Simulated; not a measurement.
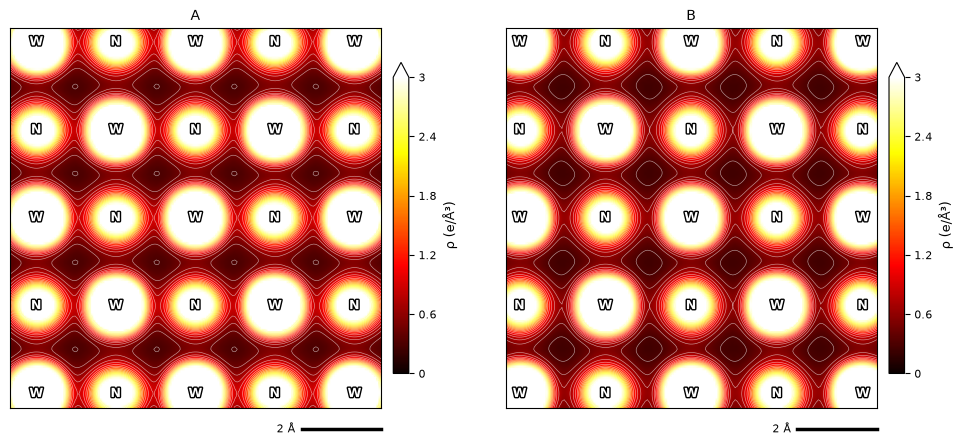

W$_{3}$N$_{4}$. The valence electron density of two cells that differ in size and shape, on the (100) plane of each (indices in the axes of the calculation cell), at one length scale and on one colour scale; one has 10.1 and the other 11.8 Å³ an atom.

Space group P4/mmm.

All numbers below come from DFT PBE, scalar-relativistic, plane waves, PAW.

Core electrons are frozen (PAW), and the valence fields are smoothed inside the atomic spheres.

Q: Which panel shows the smaller cell, and what does the compression change?

A: Panel A is the smaller cell, by 14 % in volume. From the larger cell to the smaller, the shortest W–N contact goes from 2.16 to 2.00 Å, and the density at its midpoint from 0.63 to 0.92 e/Å³; the pressure goes from −27 to 30 GPa.

Timing: of two timed runs behind this (PBE single point; inputs of 7 atoms), the shorter took 22 s of wall time and the longer 27 s, on 2 threads of Intel Xeon at 2.5 GHz (Skylake/Cascade Lake). The hosts were shared, and the program was a development build.
